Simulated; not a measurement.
# Geometry relaxation of Ta4N (part 1 of 2)

Ta4N (slab, 5 atoms in the cell), computed with DFT PBEsol, scalar-relativistic, plane waves, PAW, PAW set soft_1, no spin polarisation.

The structure derives from an entry of the Crystallography Open Database. The input holds or restrains some coordinates. Figures and captions count atoms from 1; the log counts them from 0 in places.

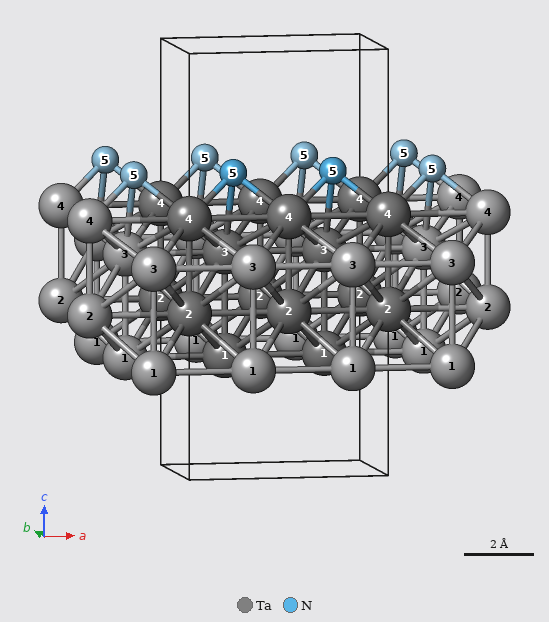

The starting structure (ball-and-stick view of the 2 × 1 repeat of the cell, with the vacuum cut short, seen slightly off an axis; neighbours outside the cell are drawn fainter; atoms are numbered from 1 in the order of the input). An atom can appear more than once, as a periodic image.

Input file
```yaml
crystal:
  lattice:
    - [2.9524503659, 0.0, 0.0]
    - [0.0, 4.1753953497, 0.0]
    - [0.0, 0.0, 19.7503089619]
  atoms:
    - { symbol: Ta, position: [0.5, 0.5, 0.2025284773] }
    - { symbol: Ta, position: [0.0, 0.0, 0.2772728869] }
    - { symbol: Ta, position: [0.5, 0.5, 0.356012854] }
    - { symbol: Ta, position: [0.0, 0.0, 0.4177306278] }
    - { symbol: "N", position: [0.5, 0.2, 0.4795018134] }
basis:
  ecutwfc: 420
kpoints:
  mp_grid: { grid: [9, 7, 1] }
hamiltonian:
  xc: pbesol
  pseudopotentials: { kind: paw, paw: { folder: soft_1 } }
scf:
  occupations: { method: gaussian, width: 0.1 }
output:
  forces: true
  eigenvalues: true
  write_density: true
  write_potential: true
  elf: true
  volumetric_format: npy
relax:
  adjacent_minimum: "off"
  f_tol: 0.025
  max_steps: 16
  constraints: [{ sites: [0, 1, 2, 3] }, { sites: [4], fix: xy }]
efield:
  axis: 3
  dipole_correction: true
  ramp_width: 0.04
```

Run on 2 threads of Arm Neoverse V2, 24 GiB of memory available, shared host.

Launch command:
```bash
dft run input.yaml --threads 2 --pin off --max-ram 6144MiB --backend cpu --events-out ev --progress --plain --runs-dir out
```

Output
```
Warning: [file] the record states the generating functional pbe (its physics header spells it `PBE`), which answers neither for hamiltonian.xc's functional nor for the pbesol family's — results may be inconsistent (PPs are generated against a specific XC)
Warning: [file] the record states the generating functional pbe (its physics header spells it `PBE`), which answers neither for hamiltonian.xc's functional nor for the pbesol family's — results may be inconsistent (PPs are generated against a specific XC)
Engine: dft, aarch64-unknown-linux-gnu
Pseudopotentials: kind: paw
Pseudopotential: Ta, paw, valence charge 13, recommended cutoff 420 eV (normal), [file]
Pseudopotential: N, paw, valence charge 5, recommended cutoff 420 eV (normal), [file]
Functional definition: PBEsol
  exchange = pbesol_x
  correlation = pbesol_c
Crystal: 5 atoms, lattice volume = 243.475 Å³
Basis set: ecut = 420 eV, 4727 PW (Γ), exchange–correlation on 40×60×270 points (8 copies of the dense FFT grid, shifted against one another)
Bands: 35, of which v1, the nominal top of the filled ones, is band 29 counted from 1 (28 counted from 0)
Symmetry: 2 space group operations
Space group: Pm (ITA 6), of the structure as read, at distance tolerance 6.2e-5 Å
k-points: 20 of 63 (time reversal used)
Non-local potential: Ta, projectors of the file, l = 0: 3, l = 1: 2, l = 2: 2, l = 3: 1
Non-local potential: N, projectors of the file, l = 0: 2, l = 1: 2, l = 2: 1
PAW form: soft (Blöchl's): semilocal exchange-correlation on the pseudo side does not see the compensation charge
PAW frozen core: Ta, regenerated for the run's functional, and the local potential with it (the file was generated under x = pbe(κ = 0.804, μ = 0.2195149727645171), c = pbe(β = 0.06672455060314922))
PAW frozen core: N, regenerated for the run's functional, and the local potential with it (the file was generated under x = pbe(κ = 0.804, μ = 0.2195149727645171), c = pbe(β = 0.06672455060314922))
PAW one-centre angular grid: Ta, 590 points (default); XC on 64 Gauss nodes
PAW one-centre angular grid: N, 110 points (default); XC on 64 Gauss nodes
Initial density: superposition of atomic densities (neutral atoms: chi_scale 0, normalization atom)
Initial wavefunctions: pseudopotential atomic-orbital guess
Functional: x = pbesol(κ = 0.804, μ = 0.12345679012345678), c = pbesol(β = 0.046)
SCF iter   1: F=—  HF=-39607.636419 eV  |F-HF|=—  |Δ(HF+E_count)|=         —  Δρ=5.82e-2  dr2=5.03e1  ethr=3.10e-3  p=-0.000 e·Å  D=-2.57e-6 V/Å  ΔV_dip=0.00 eV  dr2_dipole=1.86e1  V_vac-E_F(+/−)=7.49/7.49 eV  ⟨swp⟩=8.9  Hψ=3663  notcnv=0
efield: sawtooth ramp at fractional position 0.8210 (placed from the atoms, in the widest stretch of the axis that holds none; the zero of the levels goes with the place), width 0.0400; the density the first Hamiltonian is built on has a dipole p = -0.000 e·Å; the dipole correction subtracts the counter field D = -2.57e-6 V/Å, which shifts the + side's vacuum level by +0.00 eV against the − side's; the planar-averaged density in the ramp window peaks in size at 1.8e-6 e/Å³
preconditioner: auto → LDOS  [metal: Δε(μ)=0.014 eV  Ē_g=5.306 eV  σ=0.100 eV  W_gap=0.08  n_scr=32 (ndim 8)  ℏωp=11.9 eV  f_vac=0.556  D(μ)=4.13/eV (n_scr^D=20)  β→1.0]
SCF iter   2: F=—  HF=-39606.841554 eV  |F-HF|=—  |Δ(HF+E_count)|=   7.95e-1  Δρ=5.25e-2  dr2=7.49e1  ethr=3.10e-3  p=-0.427 e·Å  D=-3.17e-1 V/Å  ΔV_dip=6.26 eV  dr2_dipole=3.02e1  V_vac-E_F(+/−)=6.87/0.61 eV  ⟨swp⟩=7.7  Hψ=2414  notcnv=0  defer=28
SCF iter   3: F=—  HF=-39603.528378 eV  |F-HF|=—  |Δ(HF+E_count)|=    3.31e0  Δρ=1.09e-2  dr2=1.35e0  ethr=3.10e-3  p=-0.110 e·Å  D=-8.16e-2 V/Å  ΔV_dip=1.61 eV  dr2_dipole=3.90e-1  V_vac-E_F(+/−)=6.64/5.02 eV  ⟨swp⟩=6.5  Hψ=2078  notcnv=0  defer=23
SCF iter   4: F=—  HF=-39603.426032 eV  |F-HF|=—  |Δ(HF+E_count)|=   1.02e-1  Δρ=4.05e-3  dr2=1.40e-1  ethr=2.36e-3  p=-0.152 e·Å  D=-1.13e-1 V/Å  ΔV_dip=2.22 eV  dr2_dipole=2.50e-2  V_vac-E_F(+/−)=6.65/4.43 eV  ⟨swp⟩=2.6  Hψ=903  notcnv=0  defer=21
SCF iter   5: F=—  HF=-39603.414589 eV  |F-HF|=—  |Δ(HF+E_count)|=   1.14e-2  Δρ=2.07e-3  dr2=8.96e-2  ethr=2.46e-4  p=-0.179 e·Å  D=-1.33e-1 V/Å  ΔV_dip=2.63 eV  dr2_dipole=3.47e-2  V_vac-E_F(+/−)=6.57/3.94 eV  ⟨swp⟩=2.6  Hψ=1085  notcnv=0  defer=20
SCF iter   6: F=—  HF=-39603.412633 eV  |F-HF|=—  |Δ(HF+E_count)|=   1.96e-3  Δρ=7.26e-4  dr2=8.48e-3  ethr=1.57e-4  p=-0.178 e·Å  D=-1.33e-1 V/Å  ΔV_dip=2.62 eV  dr2_dipole=2.60e-3  V_vac-E_F(+/−)=6.56/3.94 eV  ⟨swp⟩=1.1  Hψ=700  notcnv=0  defer=20
SCF iter   7: F=—  HF=-39603.412537 eV  |F-HF|=—  |Δ(HF+E_count)|=   9.58e-5  Δρ=2.00e-4  dr2=4.56e-4  ethr=1.49e-5  p=-0.179 e·Å  D=-1.33e-1 V/Å  ΔV_dip=2.62 eV  dr2_dipole=1.42e-4  V_vac-E_F(+/−)=6.56/3.94 eV  ⟨swp⟩=2.1  Hψ=871  notcnv=0  defer=19
SCF iter   8: F=—  HF=-39603.412517 eV  |F-HF|=—  |Δ(HF+E_count)|=   2.00e-5  Δρ=9.09e-5  dr2=5.98e-5  ethr=8.01e-7  p=-0.180 e·Å  D=-1.34e-1 V/Å  ΔV_dip=2.65 eV  dr2_dipole=5.47e-6  V_vac-E_F(+/−)=6.56/3.91 eV  ⟨swp⟩=2.1  Hψ=942  notcnv=0  defer=19
SCF iter   9: F=-39603.412504 eV  HF=-39603.412514 eV  |F-HF|=9.88e-6  |Δ(HF+E_count)|=   3.60e-6  Δρ=3.94e-5  dr2=1.47e-5  ethr=2.74e-8  p=-0.181 e·Å  D=-1.35e-1 V/Å  ΔV_dip=2.66 eV  dr2_dipole=8.53e-7  V_vac-E_F(+/−)=6.56/3.90 eV  ⟨swp⟩=26.2  Hψ=8361  notcnv=0
SCF 1 converged in 9 iterations: F = -39603.412504 eV  dr2 = 1.47e-5
  Residual-converged pass: ⟨swp⟩=1.0  Hψ=780  notcnv=0  max |occ|·‖R‖ = 7.0e-9 eV (tolerance 1.0e-8 eV)  dr2=1.47e-5  dr2_onsite=5.72e-8  max |Δocc| = 3.1e-10
  greatest PAW one-centre occupation: 0.999 electrons in one spin orbital (limit 2), on the Ta atom at site 3 (counted from 0), in its partial waves of l = 0
relax step   1: F+E_penalty+E_count = -39603.41250366 eV  Δ(F+E_penalty+E_count) = +0.000e0 eV  max|allowed force component| = 4.713e0 eV/Å  Δτ_max = 0.0000 Å  (9 SCF iters, dr2 threshold 1.56e-5 eV, accepted)
Initial density: handed on by an earlier stage of this run
Initial wavefunctions: those handed on with the density
iter 1 solved again at ethr=5.36e-4 eV; its pass at ethr=3.10e-3 eV (dr2=3.06e-1 eV) is discarded
SCF iter   1: F=—  HF=-39604.259274 eV  |F-HF|=—  |Δ(HF+E_count)|=         —  Δρ=1.17e-2  dr2=3.48e-1  ethr=5.36e-4  p=-0.181 e·Å  D=-1.35e-1 V/Å  ΔV_dip=2.66 eV  dr2_dipole=1.64e-2  V_vac-E_F(+/−)=6.59/3.93 eV  ⟨swp⟩=2.0  Hψ=2607  notcnv=0  defer=20
efield: sawtooth ramp at fractional position 0.8210 (handed on by an earlier solve), width 0.0400; the density the first Hamiltonian is built on has a dipole p = -0.181 e·Å; the dipole correction subtracts the counter field D = -1.35e-1 V/Å, which shifts the + side's vacuum level by +2.66 eV against the − side's; the planar-averaged density in the ramp window peaks in size at 2.8e-6 e/Å³
eigensolver tolerance schedule calibrated: the retry pair's looser diagonalisation under-reported the residual by θ = 0.12 (0.16/decade); ethr = c·dr2/N_el runs at the constant in force after the calibration composes with the one it found (an armed cap, an earlier calibration), c = 3.9e-2
preconditioner: auto → LDOS  [metal: Δε(μ)=0.015 eV  Ē_g=4.731 eV  σ=0.100 eV  W_gap=0.09  n_scr=32 (ndim 8)  ℏωp=11.9 eV  f_vac=0.575  D(μ)=5.02/eV (n_scr^D=26)  β→1.0]
SCF iter   2: F=—  HF=-39604.193352 eV  |F-HF|=—  |Δ(HF+E_count)|=   6.59e-2  Δρ=4.84e-3  dr2=5.62e-2  ethr=2.37e-4  p=-0.130 e·Å  D=-9.64e-2 V/Å  ΔV_dip=1.90 eV  dr2_dipole=7.80e-4  V_vac-E_F(+/−)=5.81/3.91 eV  ⟨swp⟩=3.0  Hψ=1296  notcnv=0  defer=20
SCF iter   3: F=—  HF=-39604.180143 eV  |F-HF|=—  |Δ(HF+E_count)|=   1.32e-2  Δρ=6.90e-4  dr2=1.66e-3  ethr=3.82e-5  p=-0.146 e·Å  D=-1.08e-1 V/Å  ΔV_dip=2.14 eV  dr2_dipole=6.28e-5  V_vac-E_F(+/−)=6.06/3.91 eV  ⟨swp⟩=3.1  Hψ=1353  notcnv=0  defer=21
SCF iter   4: F=—  HF=-39604.179796 eV  |F-HF|=—  |Δ(HF+E_count)|=   3.47e-4  Δρ=2.43e-4  dr2=2.18e-4  ethr=1.13e-6  p=-0.144 e·Å  D=-1.07e-1 V/Å  ΔV_dip=2.11 eV  dr2_dipole=1.48e-7  V_vac-E_F(+/−)=6.03/3.91 eV  ⟨swp⟩=2.9  Hψ=1321  notcnv=0  defer=21
SCF iter   5: F=-39604.179812 eV  HF=-39604.179805 eV  |F-HF|=6.72e-6  |Δ(HF+E_count)|=   9.09e-6  Δρ=6.34e-5  dr2=7.41e-6  ethr=6.81e-8  p=-0.144 e·Å  D=-1.07e-1 V/Å  ΔV_dip=2.11 eV  dr2_dipole=1.29e-8  V_vac-E_F(+/−)=6.03/3.91 eV  ⟨swp⟩=21.6  Hψ=7877  notcnv=0
SCF 2 converged in 5 iterations: F = -39604.179812 eV  dr2 = 7.41e-6
relax step   2: F+E_penalty+E_count = -39604.17981169 eV  Δ(F+E_penalty+E_count) = -7.673e-1 eV  max|allowed force component| = 3.017e0 eV/Å  Δτ_max = 0.1950 Å  (5 SCF iters, dr2 threshold 1.00e-4 eV, accepted)
iter 1 solved again at ethr=4.80e-4 eV; its pass at ethr=3.10e-3 eV (dr2=2.73e-1 eV) is discarded
SCF iter   1: F=—  HF=-39604.643470 eV  |F-HF|=—  |Δ(HF+E_count)|=         —  Δρ=1.10e-2  dr2=2.96e-1  ethr=4.80e-4  p=-0.144 e·Å  D=-1.07e-1 V/Å  ΔV_dip=2.11 eV  dr2_dipole=3.61e-5  V_vac-E_F(+/−)=6.04/3.93 eV  ⟨swp⟩=2.0  Hψ=2648  notcnv=0  defer=21
efield: sawtooth ramp at fractional position 0.8210 (handed on by an earlier solve), width 0.0400; the density the first Hamiltonian is built on has a dipole p = -0.144 e·Å; the dipole correction subtracts the counter field D = -1.07e-1 V/Å, which shifts the + side's vacuum level by +2.11 eV against the − side's; the planar-averaged density in the ramp window peaks in size at 3.1e-6 e/Å³
preconditioner: auto → LDOS  [metal: Δε(μ)=0.017 eV  Ē_g=4.951 eV  σ=0.100 eV  W_gap=0.10  n_scr=32 (ndim 8)  ℏωp=11.9 eV  f_vac=0.580  D(μ)=4.10/eV (n_scr^D=20)  β→1.0]
SCF iter   2: F=—  HF=-39604.586269 eV  |F-HF|=—  |Δ(HF+E_count)|=   5.72e-2  Δρ=6.18e-3  dr2=1.29e-1  ethr=4.80e-4  p=-0.066 e·Å  D=-4.91e-2 V/Å  ΔV_dip=0.97 eV  dr2_dipole=8.26e-4  V_vac-E_F(+/−)=4.89/3.92 eV  ⟨swp⟩=3.3  Hψ=1333  notcnv=0  defer=21
SCF iter   3: F=—  HF=-39604.547062 eV  |F-HF|=—  |Δ(HF+E_count)|=   3.92e-2  Δρ=8.20e-4  dr2=3.49e-3  ethr=2.27e-4  p=-0.098 e·Å  D=-7.26e-2 V/Å  ΔV_dip=1.43 eV  dr2_dipole=7.17e-6  V_vac-E_F(+/−)=5.36/3.92 eV  ⟨swp⟩=2.5  Hψ=1183  notcnv=0  defer=22
SCF iter   4: F=—  HF=-39604.546133 eV  |F-HF|=—  |Δ(HF+E_count)|=   9.28e-4  Δρ=2.57e-4  dr2=2.30e-4  ethr=6.12e-6  p=-0.095 e·Å  D=-7.10e-2 V/Å  ΔV_dip=1.40 eV  dr2_dipole=1.89e-6  V_vac-E_F(+/−)=5.32/3.92 eV  ⟨swp⟩=3.0  Hψ=1304  notcnv=0  defer=22
SCF iter   5: F=-39604.546159 eV  HF=-39604.546153 eV  |F-HF|=5.77e-6  |Δ(HF+E_count)|=   2.00e-5  Δρ=7.05e-5  dr2=9.10e-6  ethr=1.75e-7  p=-0.095 e·Å  D=-7.08e-2 V/Å  ΔV_dip=1.40 eV  dr2_dipole=1.91e-9  V_vac-E_F(+/−)=5.32/3.92 eV  ⟨swp⟩=22.6  Hψ=8072  notcnv=0
SCF 3 converged in 5 iterations: F = -39604.546159 eV  dr2 = 9.10e-6
relax step   3: F+E_penalty+E_count = -39604.54615894 eV  Δ(F+E_penalty+E_count) = -3.663e-1 eV  max|allowed force component| = 6.633e-1 eV/Å  Δτ_max = 0.1950 Å  (5 SCF iters, dr2 threshold 1.00e-4 eV, accepted)
SCF iter   1: F=—  HF=-39604.572874 eV  |F-HF|=—  |Δ(HF+E_count)|=         —  Δρ=3.23e-3  dr2=2.86e-2  ethr=4.56e-4  p=-0.095 e·Å  D=-7.08e-2 V/Å  ΔV_dip=1.40 eV  dr2_dipole=2.18e-3  V_vac-E_F(+/−)=5.32/3.92 eV  ⟨swp⟩=3.0  Hψ=1445  notcnv=0  defer=21
efield: sawtooth ramp at fractional position 0.8210 (handed on by an earlier solve), width 0.0400; the density the first Hamiltonian is built on has a dipole p = -0.095 e·Å; the dipole correction subtracts the counter field D = -7.08e-2 V/Å, which shifts the + side's vacuum level by +1.40 eV against the − side's; the planar-averaged density in the ramp window peaks in size at 2.5e-6 e/Å³
preconditioner: auto → LDOS  [metal: Δε(μ)=0.015 eV  Ē_g=4.972 eV  σ=0.100 eV  W_gap=0.08  n_scr=32 (ndim 8)  ℏωp=11.9 eV  f_vac=0.582  D(μ)=3.97/eV (n_scr^D=20)  β→1.0]
SCF iter   2: F=—  HF=-39604.567647 eV  |F-HF|=—  |Δ(HF+E_count)|=   5.23e-3  Δρ=2.05e-3  dr2=1.69e-2  ethr=5.01e-5  p=-0.070 e·Å  D=-5.17e-2 V/Å  ΔV_dip=1.02 eV  dr2_dipole=9.37e-4  V_vac-E_F(+/−)=4.94/3.92 eV  ⟨swp⟩=3.0  Hψ=1314  notcnv=0  defer=20
SCF iter   3: F=—  HF=-39604.562707 eV  |F-HF|=—  |Δ(HF+E_count)|=   4.94e-3  Δρ=2.80e-4  dr2=4.54e-4  ethr=2.96e-5  p=-0.080 e·Å  D=-5.95e-2 V/Å  ΔV_dip=1.17 eV  dr2_dipole=2.58e-7  V_vac-E_F(+/−)=5.10/3.92 eV  ⟨swp⟩=2.5  Hψ=1194  notcnv=0  defer=20
SCF iter   4: F=-39604.562616 eV  HF=-39604.562617 eV  |F-HF|=1.33e-6  |Δ(HF+E_count)|=   8.94e-5  Δρ=8.91e-5  dr2=1.96e-5  ethr=4.82e-8  p=-0.079 e·Å  D=-5.90e-2 V/Å  ΔV_dip=1.17 eV  dr2_dipole=1.72e-7  V_vac-E_F(+/−)=5.09/3.92 eV  ⟨swp⟩=21.6  Hψ=8192  notcnv=0
SCF 4 converged in 4 iterations: F = -39604.562616 eV  dr2 = 1.96e-5
relax step   4: F+E_penalty+E_count = -39604.56261597 eV  Δ(F+E_penalty+E_count) = -1.646e-2 eV  max|allowed force component| = 9.467e-2 eV/Å  Δτ_max = 0.0578 Å  (4 SCF iters, dr2 threshold 2.75e-5 eV, accepted)
SCF iter   1: F=—  HF=-39604.563022 eV  |F-HF|=—  |Δ(HF+E_count)|=         —  Δρ=3.70e-4  dr2=4.71e-4  ethr=7.62e-6  p=-0.079 e·Å  D=-5.90e-2 V/Å  ΔV_dip=1.17 eV  dr2_dipole=4.68e-5  V_vac-E_F(+/−)=5.09/3.92 eV  ⟨swp⟩=2.0  Hψ=1268  notcnv=0
efield: sawtooth ramp at fractional position 0.8210 (handed on by an earlier solve), width 0.0400; the density the first Hamiltonian is built on has a dipole p = -0.079 e·Å; the dipole correction subtracts the counter field D = -5.90e-2 V/Å, which shifts the + side's vacuum level by +1.17 eV against the − side's; the planar-averaged density in the ramp window peaks in size at 2.9e-6 e/Å³
preconditioner: auto → LDOS  [metal: Δε(μ)=0.016 eV  Ē_g=4.953 eV  σ=0.100 eV  W_gap=0.09  n_scr=32 (ndim 8)  ℏωp=11.9 eV  f_vac=0.582  D(μ)=4.02/eV (n_scr^D=20)  β→1.0]
SCF iter   2: F=—  HF=-39604.562968 eV  |F-HF|=—  |Δ(HF+E_count)|=   5.40e-5  Δρ=2.66e-4  dr2=3.62e-4  ethr=8.27e-7  p=-0.082 e·Å  D=-6.12e-2 V/Å  ΔV_dip=1.21 eV  dr2_dipole=9.41e-6  V_vac-E_F(+/−)=5.13/3.92 eV  ⟨swp⟩=3.3  Hψ=1391  notcnv=0
SCF iter   3: F=—  HF=-39604.562872 eV  |F-HF|=—  |Δ(HF+E_count)|=   9.51e-5  Δρ=3.15e-5  dr2=5.54e-6  ethr=6.34e-7  p=-0.081 e·Å  D=-6.03e-2 V/Å  ΔV_dip=1.19 eV  dr2_dipole=4.52e-8  V_vac-E_F(+/−)=5.11/3.92 eV  ⟨swp⟩=2.2  Hψ=1058  notcnv=0
SCF iter   4: F=—  HF=-39604.562974 eV  |F-HF|=—  |Δ(HF+E_count)|=   1.02e-4  Δρ=8.50e-6  dr2=1.39e-7  ethr=9.73e-9  p=-0.081 e·Å  D=-6.03e-2 V/Å  ΔV_dip=1.19 eV  dr2_dipole=1.24e-8  V_vac-E_F(+/−)=5.12/3.92 eV  ⟨swp⟩=2.6  Hψ=1205  notcnv=0
SCF iter   5: F=-39604.562974 eV  HF=-39604.562974 eV  |F-HF|=1.29e-8  |Δ(HF+E_count)|=   9.03e-8  Δρ=1.94e-6  dr2=1.11e-8  ethr=1.75e-10  p=-0.081 e·Å  D=-6.03e-2 V/Å  ΔV_dip=1.19 eV  dr2_dipole=4.76e-10  V_vac-E_F(+/−)=5.12/3.92 eV  ⟨swp⟩=17.2  Hψ=5921  notcnv=0
SCF 5 converged in 5 iterations: F = -39604.562974 eV  dr2 = 1.11e-8
relax step   5: F+E_penalty+E_count = -39604.56297411 eV  Δ(F+E_penalty+E_count) = -3.581e-4 eV  max|allowed force component| = 1.787e-3 eV/Å  Δτ_max = 0.0071 Å  (5 SCF iters, accepted)
```

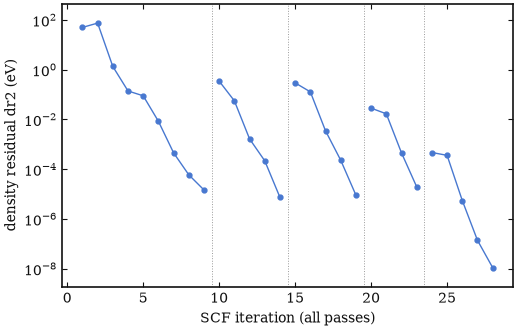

Convergence of the self-consistent field: density residual dr2 against the SCF iteration. The dotted lines part the SCF passes of the relaxation: geometry steps, rejected trials and re-solves on a re-selected basis. The 5 passes take 4 to 9 iterations each, 28 in all.

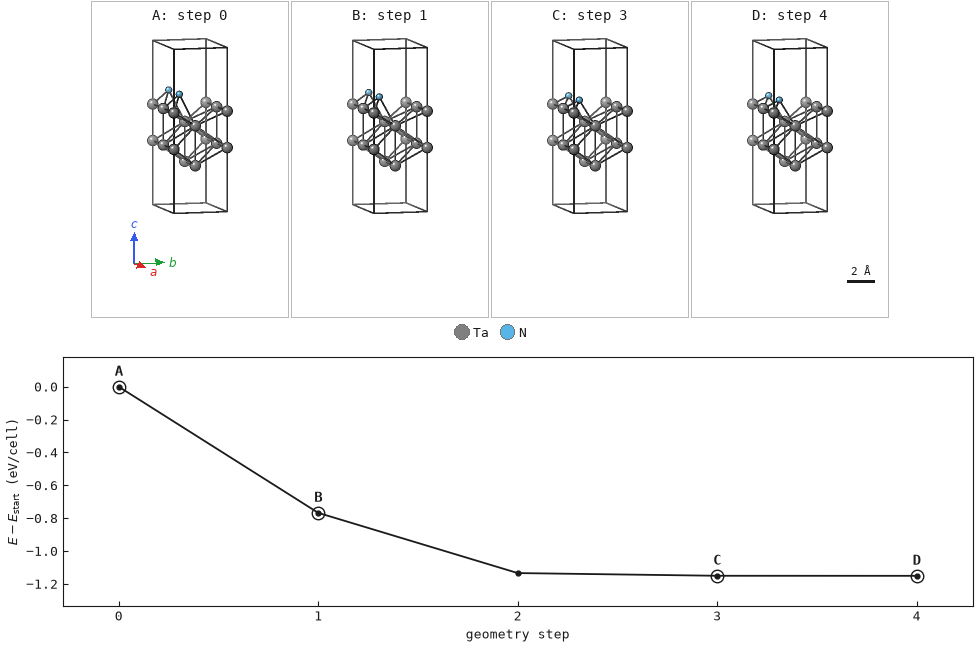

Frames of the restrained relaxation (ball-and-stick view of the 2 × 1 repeat of the cell, with the vacuum cut short, seen slightly off an axis) above the curves, on which the letters mark them (the first geometry is step 0 here and step 1 in the log).

The PBEsol relaxation behind this (5 atoms in its input) needed 39 s of wall time on 2 threads of Arm Neoverse V2. The machine was shared, so the time is rough. The program was a development build.
